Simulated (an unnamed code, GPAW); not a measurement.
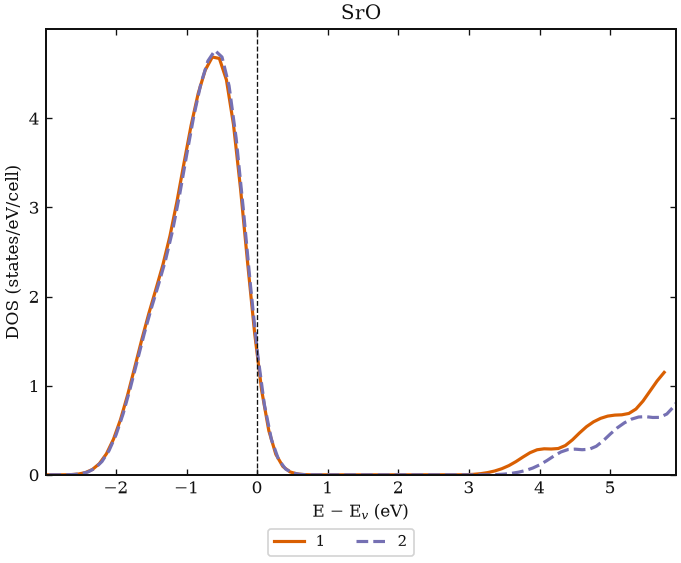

Total densities of states of rocksalt SrO, space group Fm-3m (No. 225), 2 atoms in the primitive cell (cubic a = 5.133 Å), by two methods on the same cell. The DOS curves are built from the levels of the k mesh with Gaussians 0.55 eV wide, which also blur the band edges; ripples of that width can come from the mesh. Each is counted from its own valence-band top.

Which curve is which? The methods: RPBE (unnamed-code LAPW), r2SCAN (GPAW).

Answer. 1 is RPBE (unnamed-code LAPW); 2 is r2SCAN (GPAW). RPBE (unnamed-code LAPW) gives a gap of 3.43 eV and r2SCAN (GPAW) gives a gap of 3.83 eV.

Settings. RPBE (unnamed-code LAPW): all-electron LAPW, no spin polarisation, no spin-orbit coupling, 9×9×9 k mesh, Fermi-Dirac smearing of 0.05 eV (unnamed code). r2SCAN (GPAW): GPAW PAW data sets (gpaw-data 1.2.1), no spin polarisation, no spin-orbit coupling, 9×9×9 k mesh, 800 eV cutoff, Fermi-Dirac smearing of 0.05 eV (GPAW 26.7.0).

Gaps are the smallest over all k points computed. The two runs differ in program as well. The cell is at 6 GPa in RPBE (unnamed-code LAPW) and 2 GPa in r2SCAN (GPAW). LDA, GGA and most meta-GGA functionals understate gaps. r2SCAN (GPAW): the PAW data sets were made with another functional.

Wall times with 2 atoms in the input: RPBE band structure in the unnamed code, 7.2 s, ran on one thread of Arm Neoverse V2. Time covers all that its run computed. The hosts were shared with other jobs. The unnamed code was a development build.
